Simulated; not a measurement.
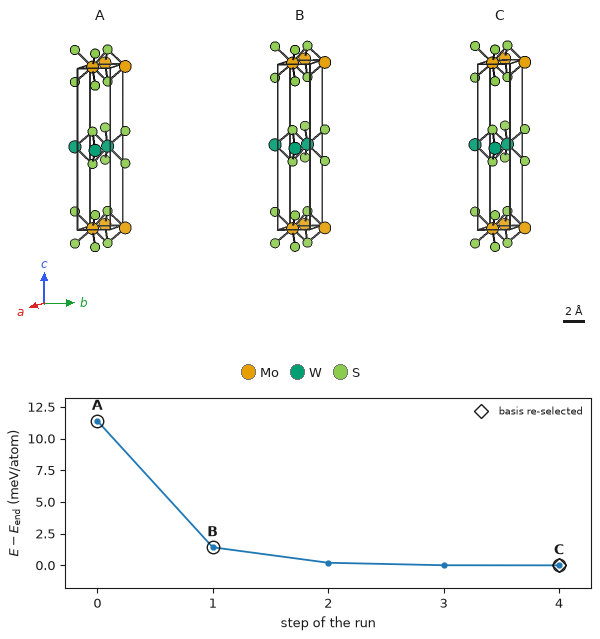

Frames of a relaxation of solid MoWS4 (a generated structure, set up in P-6m2), marked on the history of the run. Style: ball-and-stick. Shown: the cell of the calculation, slightly off an axis.

Theory: DFT PBE, scalar-relativistic, plane waves, PAW. Settings: plane-wave cutoff 420 eV; k-point mesh 12 × 12 × 2; occupations gaussian; smearing width 0.02 eV; no spin polarisation; cell relaxed at fixed volume; force threshold 0.01 eV/Å; at most 30 steps.

Describe the path.

Answer. The largest moves relative to the cell, 0.060 Å, are those of S atoms. W and Mo stay in place. The drawn cell changes at constant volume: a = b 3.227 → 3.186 Å (−1.3 %), c 15.921 → 16.333 Å (+2.6 %). Some distances before and after: W–W 3.227 → 3.186 Å, S–W 2.450 → 2.420 Å, Mo–S 2.444 → 2.413 Å. The space group stays P-6m2 (No. 187). Over 3 accepted moves (4 points after the start) the energy falls by 11.4 meV per atom. Largest force component: 0.62 eV/Å at the start, 0.0015 eV/Å at the end. The pressure goes from −4.08 to −0.03 GPa. The SCF was repeated once at an unchanged geometry on a basis and grid sized afresh for the cell, which shifted the energy by less than 0.05 meV per atom at most. The run took 41 s on 1 thread of Intel(R) Xeon(R) 6975P-C (Granite Rapids), with other jobs on the host, peak memory 0.49 GiB. From step 0 to 1: S atoms move most (0.08 Å), energy −10.0 meV per atom. From step 1 to 4: S atoms move most (0.02 Å), energy −1.4 meV per atom.

| step | E − E(0), meV/atom | largest force component, eV/Å | pressure, GPa | note |
| --- | --- | --- | --- | --- |
| 0 | 0.00 | 0.6173 | -4.08 |  |
| 1 | -9.98 | 0.3466 | 1.00 |  |
| 2 | -11.20 | 0.0820 | -0.08 |  |
| 3 | -11.39 | 0.0015 | -0.03 |  |
| 4 | -11.40 | 0.0015 | -0.03 | same geometry, new basis |
